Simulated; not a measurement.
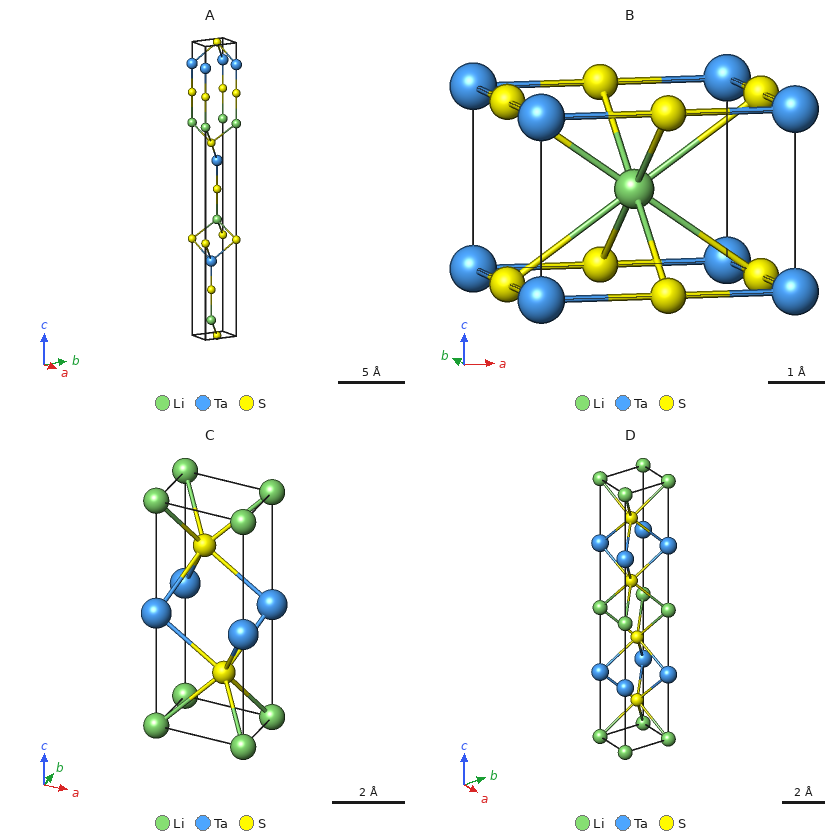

Four structures of LiTaS2, each relaxed to rest (conventional cells in solid outline, small ones repeated, each panel with its own scale). Method: DFT PBE, scalar-relativistic, plane waves, PAW, without spin polarisation.

### What are the structures shown?

A: 12 atoms a cell on a rhombohedral (trigonal R) lattice, R3m; B: 4 atoms a cell on a primitive tetragonal lattice, P4/mmm; C: 4 atoms a cell on a primitive hexagonal lattice, P-3m1; D: 8 atoms a cell on a primitive hexagonal lattice, P6_3/mmc.

### Rank them by energy, lowest first.

D, then C (+163 meV/atom), B (+597 meV/atom) and A (+642 meV/atom), energies at zero smearing.

### Collect the results in a table.

| panel | structure | E − E(lowest) (meV/atom) | volume (Å³/atom) | gap (eV) |
| --- | --- | --- | --- | --- |
| D | P6_3/mmc | 0 | 15.8 | 0.74 |
| C | P-3m1 | 163 | 16.0 | metal |
| B | P4/mmm | 597 | 18.8 | metal |
| A | R3m | 642 | 19.3 | 0.33 |

Some of these may be structure types tried for this composition rather than known phases, and the most stable form need not be among them. Gaps are taken on the k-mesh, the band path or extra points of each run.

Cost: 4 timed runs behind this (PBE cell relaxation; inputs of 4 to 8 atoms) took 13 s to 2 min of wall time each, on 1 to 4 threads of Arm Neoverse V1 or Arm Neoverse V2. Launch command of the longest: `dft run input.yaml --threads 1 --pin off --max-ram 2560MiB --backend cpu --events-out ev --progress --plain --runs-dir out`. The hosts were shared with other jobs. The program was a development build.
